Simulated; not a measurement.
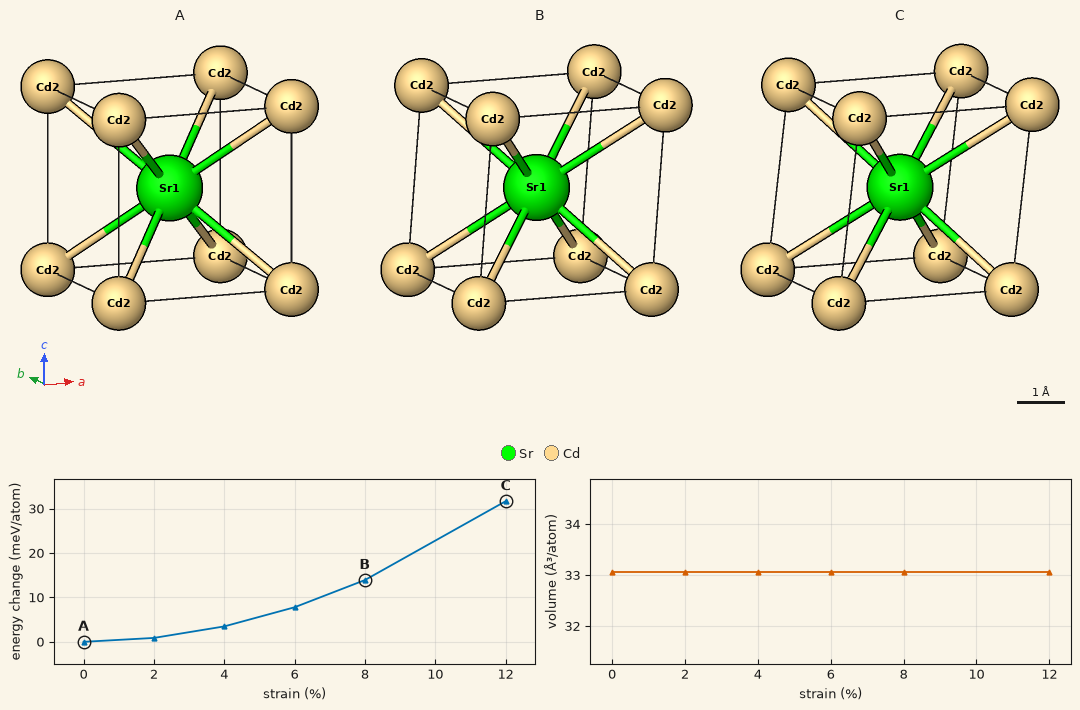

Members of a series of calculations on solid SrCd (set up in Pm-3m), marked on the first curve. Style: ball-and-stick. Shown: the cell of the calculation, slightly off an axis.

The calculation used an electronic-structure code, DFT r2SCAN, scalar-relativistic, plane waves, PAW. (plane-wave cutoff 500 eV; k-point mesh 14 × 14 × 14; occupations gaussian; smearing width 0.1 eV; no spin polarisation)

Question: Which kind of strain is it, and how does the structure respond?

Answer: Shear of c along a, cell held, atoms relaxed. A (strain 0.0 %): energy change 0.0 meV/atom, volume 33.07 Å³ per atom. B (strain 8.0 %): energy change 13.9 meV/atom, volume 33.07 Å³ per atom. C (strain 12.0 %): energy change 31.7 meV/atom, volume 33.07 Å³ per atom. The rest compares A with C. The drawn cell changes at constant volume: a = b unchanged at 4.044 Å, c 4.044 → 4.073 Å (+0.7 %), β 90.0° → 83.2°. Some distances before and after: Cd–Sr 3.502 → 3.368 to 3.648 Å.

Cost: 6 of the runs behind this (r2SCAN single point; inputs of 2 atoms) took 18 s to 2.5 min of wall time each (median 2.2 min), on one thread of Arm Neoverse V1. The hosts were shared, and the program was a development build.
